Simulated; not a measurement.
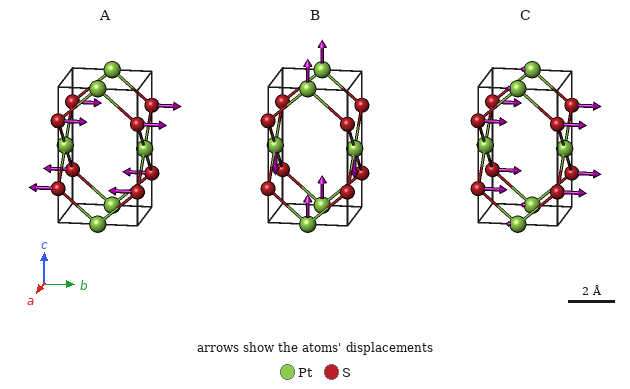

Modes of a crystal of PtS, space group P4₂/mmc (No. 131), at the zone centre (one member of each degenerate set). The purple arrows give the relative displacements of the atoms. A ball-and-stick model of the cell of the calculation, seen slightly off an axis.

Computed with DFT PBE, scalar-relativistic, plane waves, PAW.

Frequencies are those without the non-analytic (LO–TO) term.

Which are infrared-active and which Raman-active?

Answer. A is E_g, Raman-active by symmetry (306 cm⁻¹). B is B₂u, silent by symmetry (neither infrared- nor Raman-active) (160 cm⁻¹). C is E_u, infrared-active by symmetry (390 cm⁻¹). The crystal has a centre of inversion, so no mode is both.

Cost: a run of the PBE phonon calculation behind this took 22 min (wall time) on one thread of Arm Neoverse V2, with a peak memory of 2.1 GiB. The host was shared, so the time is rough. The program was a development build.
